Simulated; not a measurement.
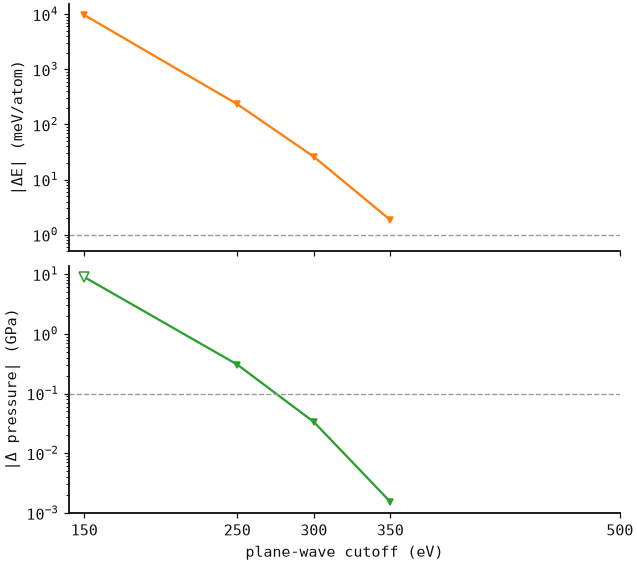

Scan of the plane-wave cutoff (density cutoff scaled with it).
NaCl (Pm-3m, 2 atoms in the cell; far from its equilibrium volume); DFT, PBE, PAW with the program's default frozen-core files, scalar-relativistic; 8×8×8 k-mesh, Fermi–Dirac smearing of 0.02 eV.
ΔE is the free energy less its value at the largest setting, 500 eV.
Dashed lines or grey bands mark the tolerance: 1 meV/atom and 0.1 GPa.
On logarithmic panels, open markers lie below the reference value and filled ones above.
The pressure holds the program's Pulay correction for the finite basis; without it, low cutoffs would be much further off.

Question: What is enough for the free energy to 1 meV/atom?

Answer: The free energy at the last setting but one, 350 eV, is still more than 1 meV/atom from the largest setting's value, so the scan doesn't show it converged. It is off by 9700 meV/atom at 150 eV, 26 meV/atom at 300 eV and 1.9 meV/atom at 350 eV (always above it). The smaller bases give higher energies, which fall towards the limit as the basis grows.

Question: And the pressure, to 0.1 GPa?

Answer: The pressure is within 0.1 GPa of the largest setting's value from 300 eV on. It is off by 8.9 GPa at 150 eV and 0.31 GPa at 250 eV.

Cost: 5 timed runs behind this (inputs of 2 atoms) needed 1.4 to 1.9 s of wall time each (median 1.6 s), on one thread (processor not recorded). The program was a development build.
